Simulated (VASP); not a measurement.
# Two runs on B₂O₃

System: B₂O₃ (Cmc2₁, 10 atoms in the cell).
Method of run A: Kohn-Sham DFT of a periodic cell, PBE, VASP PAW PBE potentials, recommended, no spin polarisation (VASP 6.6.1).

The structure derives from a Materials Project entry. 

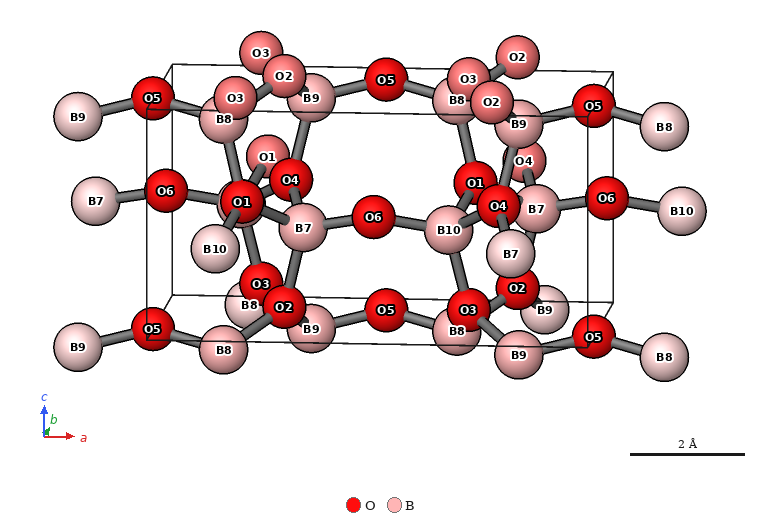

The structure as given in the input (ball-and-stick view of the cell 2 times as large as that of the calculation, set on its symmetry axes, seen at an oblique angle; neighbours outside the cell are drawn fainter; atoms are numbered from 1 in the order of the input). Near neighbours in the crystal (not all of them lie inside the picture): O has 3 B at 1.50 to 1.51 Å; O has 2 B at 1.38 Å; B has 4 O at 1.38 to 1.51 Å.

### INCAR, run A
```
SYSTEM = B2O3
ADDGRID = .False.
ALGO = Normal
EDIFF = 1E-8
ENCUT = 900
GGA = PE
ISIF = 2
ISMEAR = 0
LASPH = .True.
LCHARG = .False.
LREAL = .False.
LWAVE = .False.
NBANDS = 35
NELM = 100
PREC = Accurate
SIGMA = 0.05
```

### KPOINTS, run A
```
k-points
0
Gamma
  7 7 7
  0 0 0
```

### POSCAR, run A
```
B2O3
1.0
    3.9086529575     -2.3092248122      0.0000000000
    3.9086529575      2.3092248122      0.0000000000
    0.0000000000      0.0000000000      4.1334285000
O B
6 4
Direct
    0.3394769800      0.0788778100      0.4184136500
    0.6605230200      0.9211221900      0.9184136500
    0.0788778100      0.3394769800      0.9184136500
    0.9211221900      0.6605230200      0.4184136500
    0.2451189300      0.7548810700      0.0001856300
    0.7548810700      0.2451189300      0.5001856300
    0.6755512700      0.9944400700      0.5677945300
    0.3244487300      0.0055599300      0.0677945300
    0.9944400700      0.6755512700      0.0677945300
    0.0055599300      0.3244487300      0.5677945300
```

Command:
```bash
cat potpaw_PBE.64/O/POTCAR potpaw_PBE.64/B/POTCAR > POTCAR
mpirun -np 1 vasp_std > vasp.out
```

Hardware: 1 thread of Intel Xeon (Granite Rapids), 64 GiB of memory available, shared host.

### OSZICAR and lines of OUTCAR (run A)
```
N       E                     dE             d eps       ncg     rms          rms(c)
DAV:   1     0.364865314022E+03    0.36487E+03   -0.36778E+04  4480   0.207E+03
DAV:   2    -0.664650556573E+02   -0.43133E+03   -0.41514E+03  5724   0.404E+02
DAV:   3    -0.855497675344E+02   -0.19085E+02   -0.18981E+02  5853   0.816E+01
DAV:   4    -0.857447699122E+02   -0.19500E+00   -0.19475E+00  5800   0.875E+00
DAV:   5    -0.857469803860E+02   -0.22105E-02   -0.22096E-02  5724   0.939E-01    0.163E+01
DAV:   6    -0.802386760607E+02    0.55083E+01   -0.17389E+01  5448   0.245E+01    0.598E+00
DAV:   7    -0.801759380737E+02    0.62738E-01   -0.97332E-01  5792   0.557E+00    0.361E+00
DAV:   8    -0.801707409118E+02    0.51972E-02   -0.21094E-01  5640   0.307E+00    0.684E-01
DAV:   9    -0.801623070688E+02    0.84338E-02   -0.22497E-02  5589   0.115E+00    0.273E-01
DAV:  10    -0.801623500912E+02   -0.43022E-04   -0.13977E-02  5664   0.712E-01    0.130E-01
DAV:  11    -0.801624098708E+02   -0.59780E-04   -0.19457E-03  5464   0.334E-01    0.230E-02
DAV:  12    -0.801624164534E+02   -0.65826E-05   -0.16848E-04  5776   0.101E-01    0.120E-02
DAV:  13    -0.801624232292E+02   -0.67758E-05   -0.18860E-05  5320   0.287E-02    0.731E-03
DAV:  14    -0.801624230722E+02    0.15692E-06   -0.26795E-06  5968   0.143E-02    0.123E-03
DAV:  15    -0.801624231633E+02   -0.91044E-07   -0.65511E-07  5552   0.513E-03    0.746E-04
DAV:  16    -0.801624231904E+02   -0.27090E-07   -0.16520E-08  4112   0.105E-03    0.489E-04
DAV:  17    -0.801624231987E+02   -0.83392E-08   -0.25729E-08  4032   0.102E-03
   1 F= -.80162423E+02 E0= -.80162423E+02  d E =-.239335E-12
[... from OUTCAR:]
  free energy    TOTEN  =       -80.16242320 eV
  energy without entropy =      -80.16242320  energy(sigma->0) =      -80.16242320
 E-fermi :   3.0541     XC(G=0): -11.1223     alpha+bet :-11.9714
  free  energy   TOTEN  =       -80.1624231987 eV
  energy  without entropy=      -80.1624231987  energy(sigma->0) =      -80.16242320
```

The input of run B differs as follows (lines with − go, lines with + come):
```diff
-EDIFF = 1E-8
-ENCUT = 900
+EDIFF = 1E-7
+ENCUT = 450
```

What does this change do to the results?

The free energy of run B is 6.5 meV per atom higher, which comes mainly from the change of cutoff or grids; a solver setting shouldn't move a converged energy. The pressure goes from 6.38 to 4.76 GPa. More plane waves can only lower the energy of a fixed Hamiltonian, so the higher cutoff gives the lower value. The SCF takes 15 iterations against 17. The plane waves at Γ go from 4607.0 to 1629.0. On the same kind of shared host run B took about 0.26 times as long.

### OSZICAR and lines of OUTCAR (run B)
```
N       E                     dE             d eps       ncg     rms          rms(c)
DAV:   1     0.217721895903E+03    0.21772E+03   -0.25020E+04  4488   0.120E+03
DAV:   2    -0.741187691279E+02   -0.29184E+03   -0.28351E+03  5648   0.305E+02
DAV:   3    -0.855616673153E+02   -0.11443E+02   -0.11398E+02  5863   0.595E+01
DAV:   4    -0.856643422306E+02   -0.10267E+00   -0.10256E+00  5720   0.615E+00
DAV:   5    -0.856656625509E+02   -0.13203E-02   -0.13198E-02  5781   0.672E-01    0.163E+01
DAV:   6    -0.801565857099E+02    0.55091E+01   -0.17225E+01  5416   0.242E+01    0.595E+00
DAV:   7    -0.801027592367E+02    0.53826E-01   -0.95639E-01  5800   0.541E+00    0.359E+00
DAV:   8    -0.801056531712E+02   -0.28939E-02   -0.20596E-01  5656   0.297E+00    0.672E-01
DAV:   9    -0.800974371975E+02    0.82160E-02   -0.22107E-02  5576   0.110E+00    0.266E-01
DAV:  10    -0.800974975854E+02   -0.60388E-04   -0.12994E-02  5709   0.684E-01    0.124E-01
DAV:  11    -0.800975787160E+02   -0.81131E-04   -0.17116E-03  5480   0.308E-01    0.212E-02
DAV:  12    -0.800975862407E+02   -0.75247E-05   -0.14493E-04  5762   0.870E-02    0.116E-02
DAV:  13    -0.800975928901E+02   -0.66494E-05   -0.16606E-05  5328   0.258E-02    0.651E-03
DAV:  14    -0.800975928546E+02    0.35517E-07   -0.20968E-06  5968   0.125E-02    0.119E-03
DAV:  15    -0.800975929321E+02   -0.77519E-07   -0.53610E-07  5440   0.455E-03
   1 F= -.80097593E+02 E0= -.80097593E+02  d E =-.143179E-14
[... from OUTCAR:]
  free energy    TOTEN  =       -80.09759293 eV
  energy without entropy =      -80.09759293  energy(sigma->0) =      -80.09759293
 E-fermi :   3.0863     XC(G=0): -11.1240     alpha+bet :-11.9714
  free  energy   TOTEN  =       -80.0975929321 eV
  energy  without entropy=      -80.0975929321  energy(sigma->0) =      -80.09759293
```

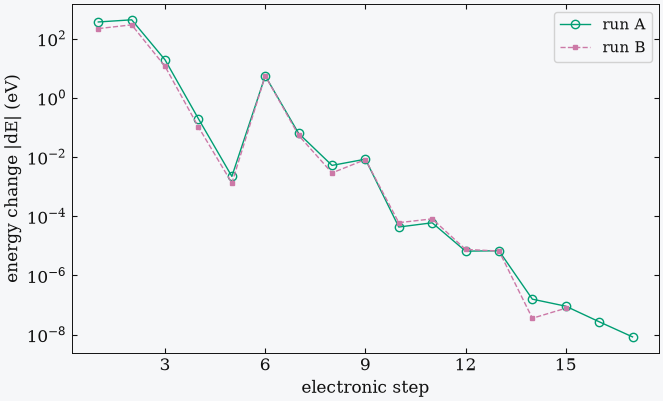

Convergence of the two runs: energy change |dE| against the electronic step. Run A takes 17 steps in all, and run B takes 15.

### The two runs side by side

```csv
quantity,run A,run B
outcome,converged,converged
free energy per atom (eV),−8.0162,−8.0098
gap on the mesh (eV),8.63,8.63
pressure (GPa),6.38,4.76
largest force (eV/Å),0.166,0.181
SCF iterations,17,15
irreducible k-points,64,64
plane waves at Γ,4607,1629
```

For run A: The cell is under a pressure of 6.4 GPa at this level, so it is not at its volume of zero pressure. For run B: The settings depart from the standard set-up of this series, which can bear on the numbers.

Of two timed runs behind this (PBE single point; inputs of 10 atoms), the shorter took 49 s of wall time and the longer 3.2 min, on one MPI rank of Intel Xeon 6975P-C (Granite Rapids). The machines were shared with other jobs.
